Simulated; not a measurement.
Hf₃O₇: geometry relaxation (part 2 of 5)

Hf₃O₇ (slab, 10 atoms in the cell); DFT PBEsol, scalar-relativistic, plane waves, PAW; cutoff 420 eV, 8×8×1 k-mesh, Gaussian smearing of 0.05 eV, collinear spins. The structure derives from an entry of the Crystallography Open Database. The run did not end well. The input holds or restrains some coordinates. It belongs to a series of runs on one base structure; here: O put at a bridge Hf-O site.

Geometry of the input (Å; fractional positions):
```
3.5666  0.0000  0.0000
0.0000  3.5666  0.0000
0.0000  0.0000  25.3049
O  0.5000  0.0000  0.3359
O  0.0000  0.5000  0.3359
Hf 0.5000  0.5000  0.3857
O  0.0000  0.5000  0.4356
O  0.5000  0.0000  0.4356
Hf 0.0000  0.0000  0.4783
O  0.5000  0.0000  0.5368
O  0.0000  0.5000  0.5368
Hf 0.5000  0.5000  0.5758
O  0.7500  0.5000  0.6643
```

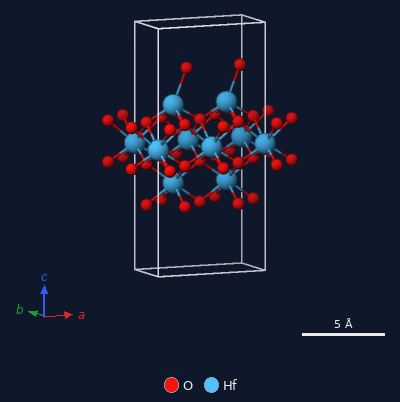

**Figure 1.** The geometry at step 1 of the log (ball-and-stick view of the 2 × 1 repeat of the cell, with the vacuum cut short, seen slightly off an axis; bonded neighbours outside the cell are drawn too).

### The program's output, continued
```
SCF iter   1: F=—  HF=-50737.734159 eV  |F-HF|=—  |Δ(HF+E_count)|=         —  Δρ=6.13e-2 (↑5.65e-2 ↓6.13e-2)  dr2=1.34e2  dr2_m=4.58e-1  M=2.000 μB ∫|m|=2.041 μB  β_m=1.00  ethr=3.10e-3  p=0.000 e·Å  D=3.65e-7 V/Å  ΔV_dip=-0.00 eV  dr2_dipole=4.27e1  V_vac-E_F(+/−)=9.17/9.17 eV  ⟨swp⟩=5.9  Hψ=13994  notcnv=0  defer=56
Mixer restart at iter 1: flushing history
efield: sawtooth ramp at fractional position 0.9801 (placed from the atoms, in the widest stretch of the axis that holds none; the zero of the levels goes with the place), width 0.0400; the density the first Hamiltonian is built on has a dipole p = 0.000 e·Å; the dipole correction subtracts the counter field D = 3.65e-7 V/Å, which shifts the + side's vacuum level by -0.00 eV against the − side's; the planar-averaged density in the ramp window peaks in size at 1.9e-6 e/Å³
preconditioner: auto → Resta (q_TF=auto, 2.315 Å⁻¹)  ε∞=2.6  [insulator: Δε(μ)=0.106 eV  Ē_g=17.492 eV  σ=0.050 eV  W_gap=0.84  n_scr=70 (ndim 8)  ℏωp=22.1 eV  f_vac=0.601  D(μ)=0.41/eV (n_scr^D=2)  ε∞_Penn≈2.6  vacuum switching on, ρ_ref=2.2e-2 e/Å³]
spin=Collinear: Resta preconditioning applied to the charge; magnetization (m = ρ↑ − ρ↓) channel mixes plain (no charge-response kernel on spin).
SCF iter   2: F=—  HF=-50837.191962 eV  |F-HF|=—  |Δ(HF+E_count)|=    9.95e1  Δρ=1.38e-1 (↑1.23e-1 ↓1.38e-1)  dr2=3.49e3  dr2_m=2.98e0  M=0.463 μB ∫|m|=0.573 μB  β_m=0.09  ethr=3.10e-3  p=1.578 e·Å  D=8.87e-1 V/Å  ΔV_dip=-22.44 eV  dr2_dipole=2.26e3  V_vac-E_F(+/−)=-2.99/19.45 eV  ⟨swp⟩=17.8  Hψ=21852  notcnv=0  defer=442  recentre
preconditioner: auto → LDOS  [metal: Δε(μ)=0.029 eV  Ē_g=15.966 eV  σ=0.050 eV  W_gap=0.31  n_scr=70 (ndim 8)  ℏωp=21.5 eV  f_vac=0.607  D(μ)=5.24/eV (n_scr^D=12)]
spin=Collinear: LDOS preconditioning applied to the charge; magnetization (m = ρ↑ − ρ↓) channel mixes plain (no charge-response kernel on spin).
density mixer auto → msr1: a metal under ldos (density of states about μ 0.82 of a free-electron gas's, 70 screened modes)
SCF iter   3: F=—  HF=-50732.119545 eV  |F-HF|=—  |Δ(HF+E_count)|=    1.05e2  Δρ=4.48e-2 (↑4.22e-2 ↓4.48e-2)  dr2=5.56e1  dr2_m=2.77e-1  M=1.355 μB ∫|m|=1.518 μB  β_m=0.09  ethr=3.10e-3  p=0.121 e·Å  D=6.79e-2 V/Å  ΔV_dip=-1.72 eV  dr2_dipole=1.26e1  V_vac-E_F(+/−)=7.71/9.43 eV  ⟨swp⟩=7.2  Hψ=13663  notcnv=0  defer=330
SCF iter   4: F=—  HF=-50728.088686 eV  |F-HF|=—  |Δ(HF+E_count)|=    4.03e0  Δρ=3.59e-2 (↑3.08e-2 ↓3.59e-2)  dr2=1.45e1  dr2_m=6.13e-1  M=0.536 μB ∫|m|=1.121 μB  β_m=0.12  ethr=3.10e-3  p=0.355 e·Å  D=1.99e-1 V/Å  ΔV_dip=-5.04 eV  dr2_dipole=1.92e-2  V_vac-E_F(+/−)=4.73/9.77 eV  ⟨swp⟩=3.9  Hψ=5777  notcnv=0  defer=392
SCF iter   5: F=—  HF=-50726.983849 eV  |F-HF|=—  |Δ(HF+E_count)|=    1.10e0  Δρ=2.74e-2 (↑2.24e-2 ↓2.74e-2)  dr2=9.70e0  dr2_m=4.60e-1  M=0.263 μB ∫|m|=0.991 μB  β_m=0.40  ethr=3.10e-3  p=0.658 e·Å  D=3.70e-1 V/Å  ΔV_dip=-9.36 eV  dr2_dipole=2.28e0  V_vac-E_F(+/−)=0.78/10.11 eV  ⟨swp⟩=2.9  Hψ=5873  notcnv=0  defer=363
SCF iter   6: F=—  HF=-50739.837066 eV  |F-HF|=—  |Δ(HF+E_count)|=    1.29e1  Δρ=5.85e-2 (↑5.76e-2 ↓5.85e-2)  dr2=7.74e2  dr2_m=9.75e-2  M=0.258 μB ∫|m|=0.720 μB  β_m=0.25  ethr=3.10e-3  p=1.338 e·Å  D=7.52e-1 V/Å  ΔV_dip=-19.04 eV  dr2_dipole=1.12e3  V_vac-E_F(+/−)=-7.86/11.09 eV  ⟨swp⟩=11.2  Hψ=18296  notcnv=0  defer=325  recentre
SCF iter   7: F=—  HF=-50739.615607 eV  |F-HF|=—  |Δ(HF+E_count)|=         —  Δρ=5.84e-2 (↑5.65e-2 ↓5.84e-2)  dr2=7.55e2  dr2_m=1.33e-1  M=0.248 μB ∫|m|=0.840 μB  β_m=1.00  ethr=3.10e-3  p=1.342 e·Å  D=7.55e-1 V/Å  ΔV_dip=-19.10 eV  dr2_dipole=1.09e3  V_vac-E_F(+/−)=-7.80/11.20 eV  ⟨swp⟩=4.9  Hψ=6573  notcnv=0  defer=296  κ⁻¹=5.6e-6(r=5)
SCF iter   8: F=—  HF=-50740.061691 eV  |F-HF|=—  |Δ(HF+E_count)|=   4.46e-1  Δρ=6.09e-2 (↑6.04e-2 ↓6.09e-2)  dr2=7.92e2  dr2_m=1.04e-1  M=0.001 μB ∫|m|=0.557 μB  β_m=0.30  ethr=4.17e-5  p=1.345 e·Å  D=7.56e-1 V/Å  ΔV_dip=-19.13 eV  dr2_dipole=1.14e3  V_vac-E_F(+/−)=-7.70/11.34 eV  ⟨swp⟩=7.6  Hψ=13018  notcnv=0  defer=321
SCF iter   9: F=—  HF=-50741.513701 eV  |F-HF|=—  |Δ(HF+E_count)|=    1.45e0  Δρ=6.33e-2 (↑6.17e-2 ↓6.33e-2)  dr2=9.02e2  dr2_m=1.63e-1  M=0.153 μB ∫|m|=0.708 μB  β_m=0.54  ethr=4.17e-5  p=1.386 e·Å  D=7.79e-1 V/Å  ΔV_dip=-19.72 eV  dr2_dipole=1.30e3  V_vac-E_F(+/−)=-8.18/11.43 eV  ⟨swp⟩=7.4  Hψ=13309  notcnv=0  defer=330
SCF iter  10: F=—  HF=-50741.347561 eV  |F-HF|=—  |Δ(HF+E_count)|=   1.66e-1  Δρ=6.28e-2 (↑6.12e-2 ↓6.28e-2)  dr2=8.93e2  dr2_m=1.61e-1  M=0.135 μB ∫|m|=0.664 μB  β_m=0.77  ethr=4.17e-5  p=1.385 e·Å  D=7.79e-1 V/Å  ΔV_dip=-19.71 eV  dr2_dipole=1.29e3  V_vac-E_F(+/−)=-8.16/11.45 eV  ⟨swp⟩=4.4  Hψ=7568  notcnv=0  defer=302
SCF iter  11: F=—  HF=-50740.431203 eV  |F-HF|=—  |Δ(HF+E_count)|=   9.16e-1  Δρ=5.91e-2 (↑5.91e-2 ↓5.76e-2)  dr2=8.30e2  dr2_m=7.00e-2  M=-0.435 μB ∫|m|=0.635 μB  β_m=0.05  ethr=4.17e-5  p=1.381 e·Å  D=7.76e-1 V/Å  ΔV_dip=-19.65 eV  dr2_dipole=1.20e3  V_vac-E_F(+/−)=-8.06/11.53 eV  ⟨swp⟩=5.6  Hψ=9502  notcnv=0  defer=306
SCF iter  12: F=—  HF=-50747.002298 eV  |F-HF|=—  |Δ(HF+E_count)|=    6.57e0  Δρ=6.78e-2 (↑6.78e-2 ↓6.76e-2)  dr2=1.23e3  dr2_m=5.10e-2  M=-0.569 μB ∫|m|=0.799 μB  β_m=0.29  ethr=4.17e-5  p=1.487 e·Å  D=8.36e-1 V/Å  ΔV_dip=-21.16 eV  dr2_dipole=1.80e3  V_vac-E_F(+/−)=-8.82/12.31 eV  ⟨swp⟩=7.9  Hψ=12893  notcnv=0  defer=317
SCF iter  13: F=—  HF=-50738.140140 eV  |F-HF|=—  |Δ(HF+E_count)|=    8.86e0  Δρ=5.29e-2 (↑5.29e-2 ↓5.25e-2)  dr2=6.94e2  dr2_m=1.50e-1  M=-0.521 μB ∫|m|=0.714 μB  β_m=0.76  ethr=4.17e-5  p=1.336 e·Å  D=7.51e-1 V/Å  ΔV_dip=-19.00 eV  dr2_dipole=1.01e3  V_vac-E_F(+/−)=-7.47/11.48 eV  ⟨swp⟩=6.6  Hψ=11497  notcnv=0  defer=301
SCF iter  14: F=—  HF=-50732.202900 eV  |F-HF|=—  |Δ(HF+E_count)|=    5.94e0  Δρ=3.14e-2 (↑2.99e-2 ↓3.14e-2)  dr2=2.66e2  dr2_m=3.41e-2  M=-0.551 μB ∫|m|=0.931 μB  β_m=0.62  ethr=4.17e-5  p=1.222 e·Å  D=6.87e-1 V/Å  ΔV_dip=-17.38 eV  dr2_dipole=3.87e2  V_vac-E_F(+/−)=-5.82/11.39 eV  ⟨swp⟩=6.8  Hψ=12091  notcnv=0  defer=299
SCF iter  15: F=—  HF=-50726.100145 eV  |F-HF|=—  |Δ(HF+E_count)|=    6.10e0  Δρ=7.84e-3 (↑7.39e-3 ↓7.84e-3)  dr2=1.29e1  dr2_m=5.76e-2  M=-0.656 μB ∫|m|=0.914 μB  β_m=0.61  ethr=4.17e-5  p=0.864 e·Å  D=4.86e-1 V/Å  ΔV_dip=-12.29 eV  dr2_dipole=1.82e1  V_vac-E_F(+/−)=-1.10/10.82 eV  ⟨swp⟩=6.9  Hψ=11776  notcnv=0  defer=344
SCF iter  16: F=—  HF=-50725.725247 eV  |F-HF|=—  |Δ(HF+E_count)|=   3.75e-1  Δρ=5.10e-3 (↑5.10e-3 ↓4.76e-3)  dr2=3.25e0  dr2_m=1.03e-2  M=-0.544 μB ∫|m|=0.817 μB  β_m=0.52  ethr=4.17e-5  p=0.779 e·Å  D=4.38e-1 V/Å  ΔV_dip=-11.08 eV  dr2_dipole=4.67e0  V_vac-E_F(+/−)=-0.55/10.12 eV  ⟨swp⟩=5.3  Hψ=10038  notcnv=0  defer=359
SCF iter  17: F=—  HF=-50725.585623 eV  |F-HF|=—  |Δ(HF+E_count)|=   1.40e-1  Δρ=3.87e-3 (↑3.87e-3 ↓3.50e-3)  dr2=8.31e-1  dr2_m=3.83e-3  M=-0.384 μB ∫|m|=0.746 μB  β_m=0.76  ethr=4.17e-5  p=0.729 e·Å  D=4.10e-1 V/Å  ΔV_dip=-10.37 eV  dr2_dipole=1.10e0  V_vac-E_F(+/−)=-0.31/9.72 eV  ⟨swp⟩=4.7  Hψ=8548  notcnv=0  defer=370
SCF iter  18: F=—  HF=-50725.587007 eV  |F-HF|=—  |Δ(HF+E_count)|=   1.38e-3  Δρ=2.86e-3 (↑2.77e-3 ↓2.86e-3)  dr2=7.02e-1  dr2_m=9.68e-4  M=-0.372 μB ∫|m|=0.850 μB  β_m=0.63  ethr=4.17e-5  p=0.698 e·Å  D=3.92e-1 V/Å  ΔV_dip=-9.93 eV  dr2_dipole=8.70e-1  V_vac-E_F(+/−)=-0.27/9.48 eV  ⟨swp⟩=6.0  Hψ=8583  notcnv=0  defer=379
SCF iter  19: F=—  HF=-50725.583242 eV  |F-HF|=—  |Δ(HF+E_count)|=   3.76e-3  Δρ=1.90e-3 (↑1.70e-3 ↓1.90e-3)  dr2=4.57e-1  dr2_m=1.91e-3  M=-0.409 μB ∫|m|=0.891 μB  β_m=0.44  ethr=4.17e-5  p=0.705 e·Å  D=3.97e-1 V/Å  ΔV_dip=-10.03 eV  dr2_dipole=6.27e-1  V_vac-E_F(+/−)=-0.55/9.35 eV  ⟨swp⟩=4.5  Hψ=8323  notcnv=0  defer=389
SCF iter  20: F=—  HF=-50725.545828 eV  |F-HF|=—  |Δ(HF+E_count)|=   3.74e-2  Δρ=1.52e-3 (↑1.28e-3 ↓1.52e-3)  dr2=4.25e-1  dr2_m=7.73e-4  M=-0.402 μB ∫|m|=0.923 μB  β_m=0.27  ethr=4.17e-5  p=0.679 e·Å  D=3.82e-1 V/Å  ΔV_dip=-9.66 eV  dr2_dipole=6.01e-1  V_vac-E_F(+/−)=-0.30/9.25 eV  ⟨swp⟩=2.4  Hψ=5909  notcnv=0  defer=379
SCF iter  21: F=—  HF=-50725.520204 eV  |F-HF|=—  |Δ(HF+E_count)|=   2.56e-2  Δρ=1.42e-3 (↑1.28e-3 ↓1.42e-3)  dr2=4.04e-1  dr2_m=6.71e-4  M=-0.404 μB ∫|m|=0.927 μB  β_m=0.63  ethr=4.17e-5  p=0.662 e·Å  D=3.72e-1 V/Å  ΔV_dip=-9.42 eV  dr2_dipole=5.77e-1  V_vac-E_F(+/−)=-0.05/9.25 eV  ⟨swp⟩=1.1  Hψ=3843  notcnv=0  defer=379
SCF iter  22: F=—  HF=-50725.469153 eV  |F-HF|=—  |Δ(HF+E_count)|=   5.11e-2  Δρ=1.22e-3 (↑1.15e-3 ↓1.22e-3)  dr2=3.54e-1  dr2_m=2.65e-4  M=-0.409 μB ∫|m|=0.948 μB  β_m=0.14  ethr=4.17e-5  p=0.624 e·Å  D=3.51e-1 V/Å  ΔV_dip=-8.88 eV  dr2_dipole=5.05e-1  V_vac-E_F(+/−)=0.48/9.25 eV  ⟨swp⟩=1.8  Hψ=4122  notcnv=0  defer=380
SCF iter  23: F=—  HF=-50725.500531 eV  |F-HF|=—  |Δ(HF+E_count)|=   3.14e-2  Δρ=1.58e-3 (↑1.29e-3 ↓1.58e-3)  dr2=3.97e-1  dr2_m=1.87e-4  M=-0.404 μB ∫|m|=0.951 μB  β_m=0.25  ethr=4.17e-5  p=0.642 e·Å  D=3.61e-1 V/Å  ΔV_dip=-9.13 eV  dr2_dipole=5.51e-1  V_vac-E_F(+/−)=0.13/9.16 eV  ⟨swp⟩=1.5  Hψ=3917  notcnv=0  defer=380
SCF iter  24: F=—  HF=-50725.459122 eV  |F-HF|=—  |Δ(HF+E_count)|=   4.14e-2  Δρ=1.22e-3 (↑1.20e-3 ↓1.22e-3)  dr2=3.34e-1  dr2_m=5.01e-4  M=-0.412 μB ∫|m|=0.955 μB  β_m=0.03  ethr=4.17e-5  p=0.616 e·Å  D=3.47e-1 V/Å  ΔV_dip=-8.77 eV  dr2_dipole=4.74e-1  V_vac-E_F(+/−)=0.60/9.28 eV  ⟨swp⟩=1.7  Hψ=4293  notcnv=0  defer=381
SCF iter  25: F=—  HF=-50725.434447 eV  |F-HF|=—  |Δ(HF+E_count)|=   2.47e-2  Δρ=1.59e-3 (↑1.59e-3 ↓1.17e-3)  dr2=2.79e-1  dr2_m=2.56e-3  M=-0.441 μB ∫|m|=0.964 μB  β_m=0.13  ethr=4.17e-5  p=0.595 e·Å  D=3.35e-1 V/Å  ΔV_dip=-8.47 eV  dr2_dipole=3.65e-1  V_vac-E_F(+/−)=0.86/9.25 eV  ⟨swp⟩=2.1  Hψ=4469  notcnv=0  defer=384
SCF iter  26: F=—  HF=-50725.333400 eV  |F-HF|=—  |Δ(HF+E_count)|=   1.01e-1  Δρ=2.48e-3 (↑2.48e-3 ↓1.82e-3)  dr2=1.88e-1  dr2_m=1.03e-2  M=-0.490 μB ∫|m|=0.997 μB  β_m=0.32  ethr=4.17e-5  p=0.505 e·Å  D=2.84e-1 V/Å  ΔV_dip=-7.19 eV  dr2_dipole=1.60e-1  V_vac-E_F(+/−)=2.12/9.24 eV  ⟨swp⟩=3.0  Hψ=5835  notcnv=0  defer=393
SCF iter  27: F=—  HF=-50725.187795 eV  |F-HF|=—  |Δ(HF+E_count)|=   1.46e-1  Δρ=2.43e-3 (↑2.43e-3 ↓1.45e-3)  dr2=9.11e-2  dr2_m=9.31e-3  M=-0.521 μB ∫|m|=1.033 μB  β_m=0.67  ethr=4.17e-5  p=0.326 e·Å  D=1.83e-1 V/Å  ΔV_dip=-4.64 eV  dr2_dipole=3.35e-2  V_vac-E_F(+/−)=4.61/9.20 eV  ⟨swp⟩=2.8  Hψ=5693  notcnv=0  defer=392
SCF iter  28: F=—  HF=-50725.098106 eV  |F-HF|=—  |Δ(HF+E_count)|=   8.97e-2  Δρ=1.72e-3 (↑1.49e-3 ↓1.72e-3)  dr2=3.30e-2  dr2_m=1.28e-3  M=-0.529 μB ∫|m|=1.105 μB  β_m=0.53  ethr=4.17e-5  p=0.058 e·Å  D=3.27e-2 V/Å  ΔV_dip=-0.83 eV  dr2_dipole=3.48e-4  V_vac-E_F(+/−)=8.48/9.30 eV  ⟨swp⟩=3.3  Hψ=6804  notcnv=0  defer=395
SCF iter  29: F=—  HF=-50725.092059 eV  |F-HF|=—  |Δ(HF+E_count)|=   6.05e-3  Δρ=5.15e-4 (↑5.11e-4 ↓5.15e-4)  dr2=8.38e-4  dr2_m=5.55e-4  M=-0.532 μB ∫|m|=1.072 μB  β_m=0.60  ethr=2.75e-5  p=0.049 e·Å  D=2.76e-2 V/Å  ΔV_dip=-0.70 eV  dr2_dipole=1.24e-5  V_vac-E_F(+/−)=8.63/9.32 eV  ⟨swp⟩=2.3  Hψ=6186  notcnv=0  defer=393
SCF iter  30: F=—  HF=-50725.092944 eV  |F-HF|=—  |Δ(HF+E_count)|=   8.86e-4  Δρ=3.42e-4 (↑2.85e-4 ↓3.42e-4)  dr2=3.21e-4  dr2_m=2.20e-4  M=-0.535 μB ∫|m|=1.065 μB  β_m=0.73  ethr=6.99e-7  p=0.047 e·Å  D=2.67e-2 V/Å  ΔV_dip=-0.67 eV  dr2_dipole=2.14e-5  V_vac-E_F(+/−)=8.66/9.33 eV  ⟨swp⟩=3.1  Hψ=7065  notcnv=0  defer=392
SCF iter  31: F=—  HF=-50725.093587 eV  |F-HF|=—  |Δ(HF+E_count)|=   6.43e-4  Δρ=2.58e-4 (↑2.52e-4 ↓2.58e-4)  dr2=5.60e-4  dr2_m=5.47e-5  M=-0.540 μB ∫|m|=1.052 μB  β_m=0.58  ethr=2.68e-7  p=0.047 e·Å  D=2.65e-2 V/Å  ΔV_dip=-0.67 eV  dr2_dipole=6.72e-7  V_vac-E_F(+/−)=8.66/9.33 eV  ⟨swp⟩=2.8  Hψ=6429  notcnv=0  defer=393
SCF iter  32: F=—  HF=-50725.093526 eV  |F-HF|=—  |Δ(HF+E_count)|=   6.05e-5  Δρ=8.98e-5 (↑8.98e-5 ↓8.05e-5)  dr2=2.44e-5  dr2_m=1.64e-5  M=-0.543 μB ∫|m|=1.045 μB  β_m=0.63  ethr=2.68e-7  p=0.047 e·Å  D=2.65e-2 V/Å  ΔV_dip=-0.67 eV  dr2_dipole=2.67e-6  V_vac-E_F(+/−)=8.66/9.33 eV  ⟨swp⟩=2.4  Hψ=6187  notcnv=0  defer=393
SCF iter  33: F=—  HF=-50725.093552 eV  |F-HF|=—  |Δ(HF+E_count)|=   2.58e-5  Δρ=7.72e-5 (↑7.72e-5 ↓4.06e-5)  dr2=5.08e-5  dr2_m=6.90e-6  M=-0.544 μB ∫|m|=1.041 μB  β_m=0.63  ethr=2.03e-8  p=0.047 e·Å  D=2.64e-2 V/Å  ΔV_dip=-0.67 eV  dr2_dipole=1.80e-5  V_vac-E_F(+/−)=8.67/9.33 eV  ⟨swp⟩=3.0  Hψ=7004  notcnv=0  defer=393
SCF iter  34: F=—  HF=-50725.093556 eV  |F-HF|=—  |Δ(HF+E_count)|=   3.56e-6  Δρ=3.34e-5 (↑3.34e-5 ↓1.95e-5)  dr2=1.39e-5  dr2_m=9.46e-7  M=-0.547 μB ∫|m|=1.039 μB  β_m=0.66  ethr=2.03e-8  p=0.046 e·Å  D=2.61e-2 V/Å  ΔV_dip=-0.66 eV  dr2_dipole=3.72e-6  V_vac-E_F(+/−)=8.67/9.33 eV  ⟨swp⟩=2.3  Hψ=6110  notcnv=0  defer=393
SCF iter  35: F=—  HF=-50725.093571 eV  |F-HF|=—  |Δ(HF+E_count)|=   1.52e-5  Δρ=3.09e-5 (↑3.08e-5 ↓3.09e-5)  dr2=1.04e-5  dr2_m=5.14e-7  M=-0.548 μB ∫|m|=1.040 μB  β_m=0.52  ethr=1.16e-8  p=0.047 e·Å  D=2.62e-2 V/Å  ΔV_dip=-0.66 eV  dr2_dipole=1.21e-6  V_vac-E_F(+/−)=8.67/9.33 eV  ⟨swp⟩=25.6  Hψ=45513  notcnv=0
SCF iter  36: F=-50725.093566 eV  HF=-50725.093570 eV  |F-HF|=4.07e-6  |Δ(HF+E_count)|=   1.11e-6  Δρ=2.11e-5 (↑2.11e-5 ↓8.54e-6)  dr2=5.55e-6  dr2_m=4.25e-7  M=-0.548 μB ∫|m|=1.040 μB  ethr=8.65e-9  p=0.047 e·Å  D=2.62e-2 V/Å  ΔV_dip=-0.66 eV  dr2_dipole=2.62e-6  V_vac-E_F(+/−)=8.67/9.33 eV  ⟨swp⟩=13.7  Hψ=33964  notcnv=0
SCF 1 converged in 36 iterations: F = -50725.093566 eV  dr2 = 5.55e-6
  Residual-converged pass: ⟨swp⟩=1.0  Hψ=3900  notcnv=0  max |occ|·‖R‖ = 7.1e-9 eV (tolerance 1.0e-8 eV)  dr2=5.55e-6  dr2_m=4.25e-7  dr2_onsite=1.27e-7  max |Δocc| = 1.1e-11
  greatest PAW one-centre occupation: 0.999 electrons in one spin orbital (limit 2), on the Hf atom at site 2 (counted from 0), in its partial waves of l = 3
relax step   1: F+E_penalty+E_count = -50725.09356579 eV  Δ(F+E_penalty+E_count) = +0.000e0 eV  max|allowed force component| = 4.868e0 eV/Å  Δτ_max = 0.0000 Å  (36 SCF iters, dr2 threshold 2.25e-5 eV, accepted)
Initial density: handed on by an earlier stage of this run
Starting moments: Σ|m| = 2 μB on 1 of 10 sites; this step starts from the density that it was given
Initial wavefunctions: those handed on with the density
```

The PBEsol relaxation behind this (10 atoms in its input) was stopped at its time limit after 13 min of wall time on 2 threads of Arm Neoverse V2, with a peak memory of 1.2 GiB. Command: `dft run input.yaml --threads 2 --pin off --max-ram 5120MiB --backend cpu --events-out ev --progress --plain --runs-dir out`. The host was shared with other jobs. The program was a development build.
